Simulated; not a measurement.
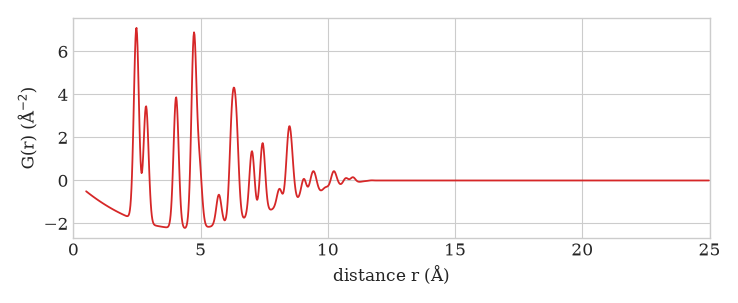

The curve is a calculated X-ray PDF: distances of the static structure, each pair weighted by the product of the atomic numbers (X-ray weights at Q = 0), broadened by Gaussians with σ = 0.10 Å, for spherical particles of Cr with the bulk structure: the bulk G(r) is multiplied by the envelope of a sphere of diameter D, 1 − 3r/2D + r³/2D³, with no surface relaxation. The number density is 0.0853 atoms per Å³. Basis of the simulation: the geometry relaxed with DFT, revPBE, plane waves (420 eV) with PAW, scalar-relativistic.

Estimate the particle diameter.

Answer. About 12 Å (1.2 nm): the signal vanishes at r = D, fading from view somewhat earlier.

Roughly how many atoms does one particle hold?

Answer. About 77 (number density 0.0853 Å⁻³ times πD³/6).

Run time: a run of the revPBE relaxation behind this took 1.1 s of wall time on 4 threads (processor not recorded). The program was a development build.
